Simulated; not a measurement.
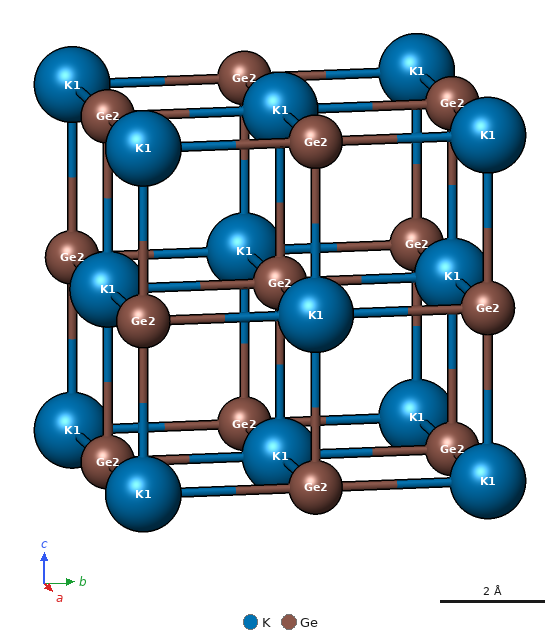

The starting point is a symmetric starting cell of KGe. A ball-and-stick model of the conventional cell (4 times the calculation's cell), seen slightly off an axis. Lengths and directions refer to the drawn axes.

All numbers below come from DFT PBE, scalar-relativistic, plane waves, PAW. (plane-wave cutoff 420 eV; k-point mesh 10 × 10 × 10; occupations gaussian; smearing width 0.1 eV; no spin polarisation)

Change: The cell is strained by −6.3 % along b and −0.3 % across it (volume −7.0 %), the atoms keeping their fractional coordinates. No relaxation follows. The starting cell wasn't computed here and needn't be at equilibrium, so the pressure needn't be due to the change alone.

Question: Predict the response.

Answer: Near-neighbour distances before and after: Ge–K 3.410 → 3.194 to 3.398 Å. The space group (tolerance 0.01 Å) goes from Fm-3m (No. 225) to I4/mmm (No. 139). The pressure is 1.1 GPa (not all of it need come from the change, since the unchanged cell can be under pressure at this level too). The principal stresses (compression positive) are 3.1 GPa along b and 0.1 GPa across it. All forces vanish by symmetry.

The changed structure in the same view:

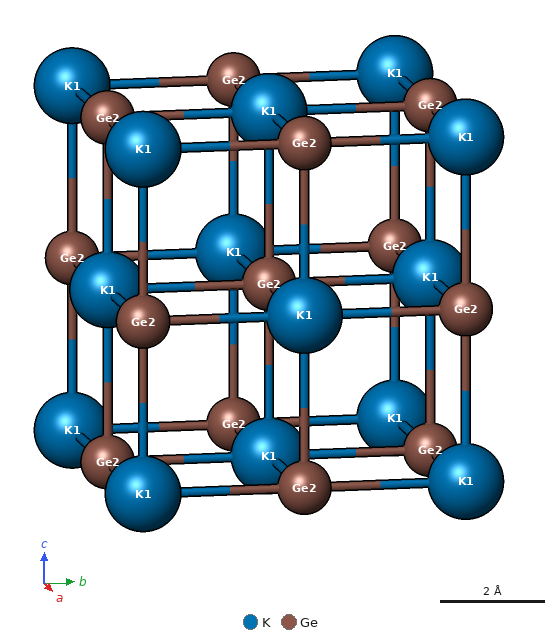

Time and hardware: the PBE single point behind this (2 atoms in its input) took 15 s on one thread (processor not recorded). Launch command: `dft run input.yaml --threads 1 --pin off --max-ram 1331MiB --backend cpu --events-out ev --progress --plain --runs-dir out`. The program was a development build.
